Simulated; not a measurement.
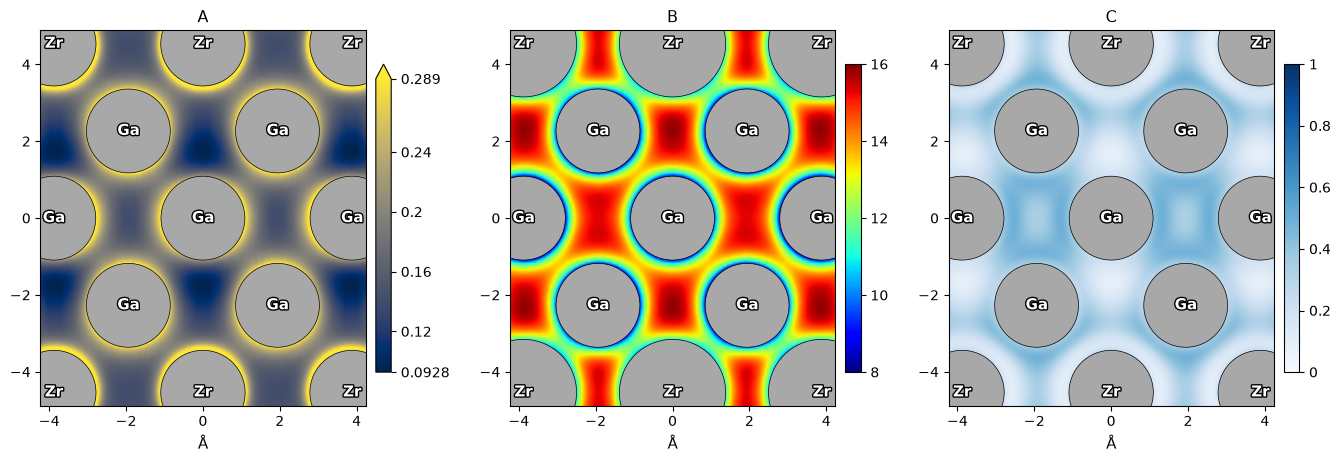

ZrGa3: 3 fields on the (100) plane of the conventional cell, with unlabelled colour scales. Grey discs cover the atomic cores.

Space group I4/mmm; changed on purpose from its base cell (volume × 0.97, shape and atoms relaxed); computed pressure about 3 GPa in this cell; computed without spin polarisation.

Level of theory: DFT PBE, scalar-relativistic, plane waves, PAW.

Question: Which field does each panel show? The fields are: electron localisation function, electrostatic potential energy of an electron and valence pseudo-density.

Answer: Panel A: valence pseudo-density. Panel B: electrostatic potential energy of an electron (low next to the atoms, rising into the space between them). Panel C: electron localisation function. From the grid: Zr–Ga (2.98 Å): ρ is about 0.2 e/Å³ halfway; the ELF is about 0.25 at the midpoint (no shared electron pair shows on this line).

Run time: the PBE fixed-volume relaxation behind this (4 atoms in its input) took 61 s (wall time) on one thread of Intel Xeon 6975P-C (Granite Rapids). The host was shared, and the program was a development build.
